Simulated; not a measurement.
System: PaO, space group Fm-3m, 2 atoms in the cell.

Space group Fm-3m (No. 225). a = 4.923 Å, b = 4.923 Å, c = 4.923 Å, α = 90.00°, β = 90.00°, γ = 90.00°
```json
{"atom": "Pa", "site": "4b", "symmetry": "m-3m", "x": "0.5000", "y": "0.0000", "z": "0.0000"}
{"atom": "O", "site": "4a", "symmetry": "m-3m", "x": "0.0000", "y": "0.0000", "z": "0.0000"}
```

Level of theory: DFT, PBE, PAW with the program's default frozen-core files, scalar-relativistic, no spin polarisation, 9×9×9 k mesh.

What does the calculation give for the electronic structure? The path is Γ–X–U–K–Γ–L–W–X.

A metal: bands cross the Fermi level along this path. Bands cross the Fermi level on Γ–X, U–K, K–Γ, Γ–L, L–W and W–X, and not on X–U. At L the nearest levels lie 0.27 eV below and 0.09 eV above the Fermi level. The density of states at the Fermi level isn't well fixed here: it changes fast, and within 0.3 eV it runs from 1.4 to 7.7 per eV and cell.

The electron count is odd and the run has no spin polarisation, so a magnetic state may lie lower. Spin-orbit coupling is left out, which matters for Pa.

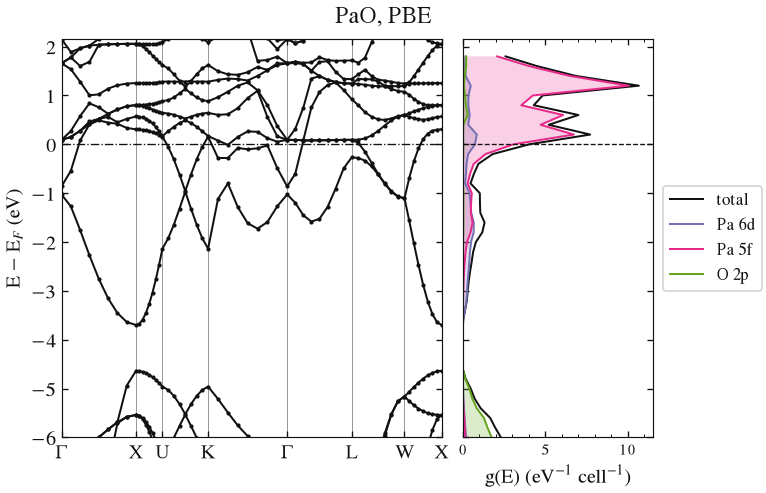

Band structure and density of states. Energies are counted from the Fermi level. The path runs straight from each named point to the next. The partial curves are projected on Löwdin-orthogonalised atomic shells.

Time and hardware: the run behind this (2 atoms in its input) took 11 s of wall time on one thread (processor not recorded). The program was a development build.
